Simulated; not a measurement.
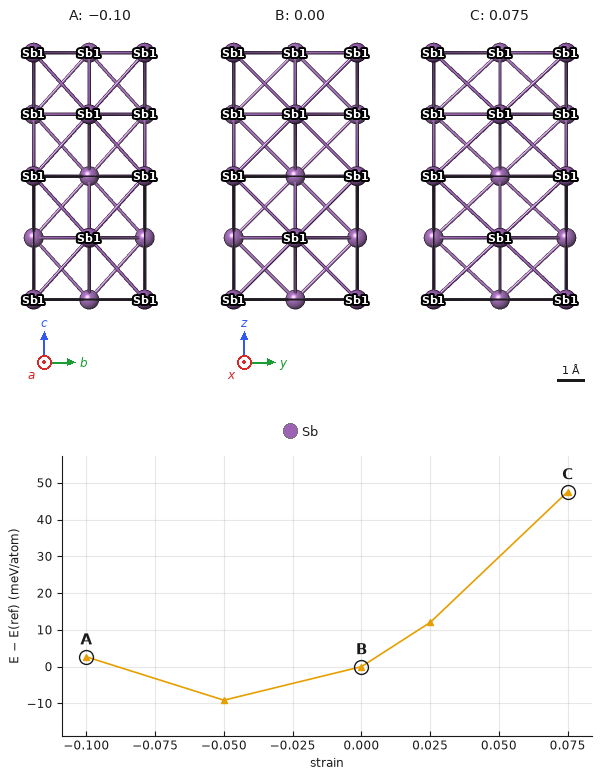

Crystalline Sb (Fm-3m): the cell is strained along y alone, with the atoms kept at their fractional coordinates. x, y and z are the Cartesian axes of the input. The lettered frames are marked on the plot. Style: ball-and-stick. Shown: the conventional cell (4 times the calculation's cell), repeated 1 × 1 × 2 with one cell outlined, along the a axis. Lengths and directions refer to the drawn axes.

The calculation used DFT LDA, scalar-relativistic, plane waves, PAW. (plane-wave cutoff 420 eV; k-point mesh 18 × 18 × 18; occupations gaussian; smearing width 0.15 eV; no spin polarisation). Energies (free energies at the smearing named) are counted from the cell as listed in its source, which wasn't relaxed.

**What does the scan show?**

The lowest computed point lies at the strain −0.05 (−9.1 meV/atom). The unrelaxed reference is under a pressure of −2.3 GPa, which tilts the curve. The distortion takes the space group from Fm-3m to I4/mmm. At the strain −0.10 the cell of the drawing goes b 4.742 → 4.268 Å.

Time and hardware: 5 of the runs behind this (LDA single point) needed 5.5 to 14 s of wall time each (median 14 s), on one thread (processor not recorded). The program was a development build.
